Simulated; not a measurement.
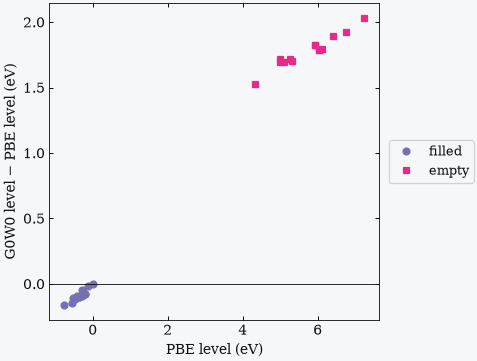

Change of each level from PBE to G0W0 against its PBE energy, both sets counted from their own valence top.

System: BiF₃, space group Fm-3m, 4 atoms in the primitive cell, relaxed with r2SCAN+rVV10; cubic a = 5.686 Å. Starting point: PBE, built-in PAW set, no spin polarisation, no spin-orbit coupling, 4×4×4 k mesh, 420 eV cutoff, fixed occupations. Many-body step: G0W0 with empty bands 172, screening cutoff 140 eV and frequency treatment godby needs.

What does G0W0 do to the gap?

Over the k points that were corrected, the smallest gap goes from 4.33 eV in PBE (W to (0.00, 0.25, 0.25)) to 5.86 eV in G0W0 (W to (0.00, 0.25, 0.25)), a change of +1.53 eV (+35 %).

Is the correction a rigid shift of the empty levels?

Counted from the valence top, the lowest empty level moves by +1.53 eV at (0.00, 0.25, 0.25), +1.70 eV at X and +1.82 eV at W; over the 7 points that were corrected the shifts run from +1.53 to +1.82 eV: a spread of 0.29 eV on a mean of 1.70 eV, so one scissor shift describes this level only roughly. The top filled level also moves against the valence top, by −0.10 eV at L.

What are the quasiparticle weights at the band edges?

The quasiparticle weight (renormalisation factor) lies between 0.78 and 0.85 for the top filled and first empty levels.

| k point | PBE direct gap (eV) | G0W0 direct gap (eV) |
| --- | --- | --- |
| (0.00, 0.25, 0.25) | 4.47 | 6.01 |
| X | 5.19 | 6.97 |
| W | 5.93 | 7.75 |

The k mesh is coarse (spacing up to 0.48 Å⁻¹), so the values aren't converged. Spin-orbit coupling is left out, which matters for Bi. Bands, cutoffs and mesh are finite, so these values aren't at the basis limit.

Cost: the run behind this (4 atoms in its input) took 19 s (wall time) on 2 threads of Arm Neoverse V2, with a peak memory of 0.44 GiB. Command: `dft run input.yaml --threads 2 --pin off --max-ram 3686MiB --backend cpu --events-out ev --progress --plain --runs-dir out`. The host was shared, so the time is rough. The program was a development build.
